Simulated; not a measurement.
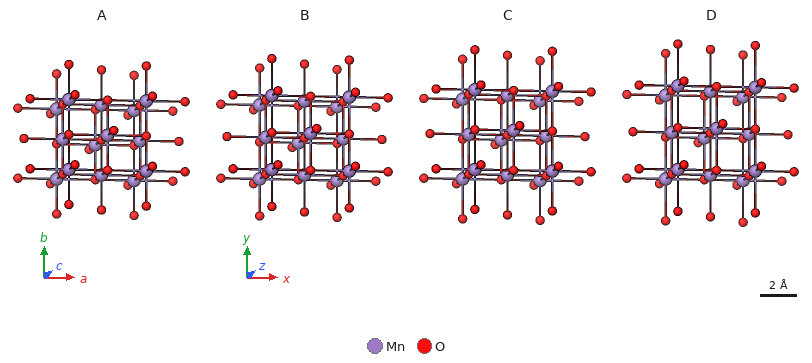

Frames of a one-coordinate scan of crystalline MnO (Fm-3m). x, y and z are the Cartesian axes of the input. Style: ball-and-stick. Shown: the conventional cell (4 times the calculation's cell), along the c axis, with a slight tilt. Lengths and directions refer to the drawn axes.

The calculation used an electronic-structure code, DFT PBE, scalar-relativistic, plane waves, PAW. Settings: plane-wave cutoff 420 eV; k-point mesh 18 × 18 × 18; occupations gaussian; smearing width 0.15 eV; collinear spin. Energies (free energies at the smearing named) are counted from the cell as listed in its source, which wasn't relaxed.

**Which coordinate changes from frame to frame?**

The cell is strained along y alone, with the atoms kept at their fractional coordinates. In the frames the strain is −0.10 (A), −0.05 (B), 0.025 (C), 0.075 (D). Their energies are 64.1 meV/atom, 10.8 meV/atom, 2.2 meV/atom, 17.5 meV/atom.

Run times: 5 of the runs behind this (PBE single point; inputs of 2 atoms) took 14 to 25 s of wall time each (median 22 s), on one thread of Arm Neoverse V1 (where recorded). Some hosts were shared, so the times are rough. The program was a development build.
